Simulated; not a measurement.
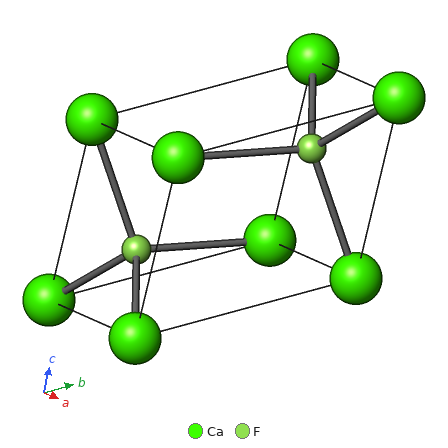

System: CaF₂, space group Fm-3m (No. 225). The picture shows the cell.

Starting cell:
```xyz
3
Lattice="0.0000 2.7552 2.7552 2.7552 0.0000 2.7552 2.7552 2.7552 0.0000" Properties=species:S:1:pos:R:3 pbc="T T T"
Ca    0.0000    0.0000    0.0000
F     1.3776    1.3776    1.3776
F     4.1328    4.1328    4.1328
```

Calculation: deformation of a crystal at fixed volume, lengths along the axis scaled against those across it, fractional coordinates fixed, by plane-wave density functional theory with PAW datasets, free energies less that of the undisturbed cell, pressure positive in compression; scalar-relativistic. Level: PBE, no spin polarisation.

wave cutoff 420 eV; k mesh 8×8×8; occupations Gaussian; smearing width 0.05 eV; k shift (0, 0, 0) (mesh steps); start relaxed; path tetragonal; axis direction (0, 0, 1) (Cartesian unit vector).

Describe the result: the energy change, pressure and gap on the k mesh against relative axial ratio. The relative axial ratio takes the values 0.650, 0.707, 0.780, 0.850, 0.920, 0.960, 1.000, 1.050, 1.100, 1.200, 1.300, 1.414, 1.500.

The energy change is 755 meV/atom at relative axial ratio 0.650 and 659 meV/atom at 1.500; the lowest computed point is at relative axial ratio 1.000 (0 meV/atom), and no other minimum shows. The pressure goes from 6.461 GPa at relative axial ratio 0.650 to 0.437 GPa at 1.500, not monotonically, with a low of −0.013 GPa at 1.300. The gap on the k mesh stays open and runs from 2.215 eV at relative axial ratio 0.650 to 2.842 eV at 1.500, with its largest value, 7.144 eV, at 1.000.

| axial ratio relative to the start | energy change (meV/atom) | pressure (GPa) | gap on the k mesh (eV) |
| --- | --- | --- | --- |
| 0.650 | 755 | 6.461 | 2.215 |
| 0.707 | 453 | 3.101 | 3.642 |
| 0.780 | 217 | 1.042 | 5.023 |
| 0.850 | 89 | 0.289 | 5.992 |
| 0.920 | 23 | 0.062 | 6.680 |
| 0.960 | 5 | 0.029 | 6.955 |
| 1.000 | 0 | 0.022 | 7.144 |
| 1.050 | 8 | 0.025 | 6.996 |
| 1.100 | 31 | 0.023 | 6.733 |
| 1.200 | 117 | −0.003 | 5.956 |
| 1.300 | 252 | −0.013 | 4.992 |
| 1.414 | 462 | 0.130 | 3.789 |
| 1.500 | 659 | 0.437 | 2.842 |

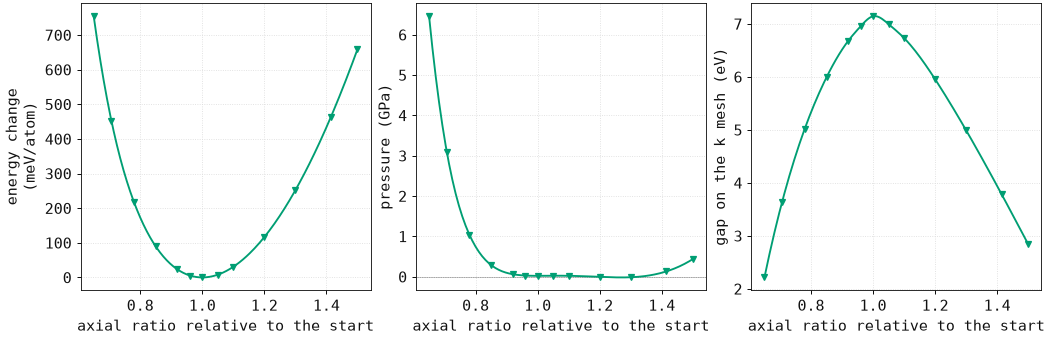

Time and hardware: 13 of the runs behind this (PBE single point; inputs of 3 atoms) needed 1.4 to 3.4 s of wall time each (median 2.3 s), on one thread of AMD EPYC 7R43 (Zen 3). Launch command: `dft run input.yaml --threads 1 --pin off --max-ram 2560MiB --backend cpu --events-out ev --progress --plain --runs-dir out`. The hosts were shared, so the times are rough. The program was a development build.
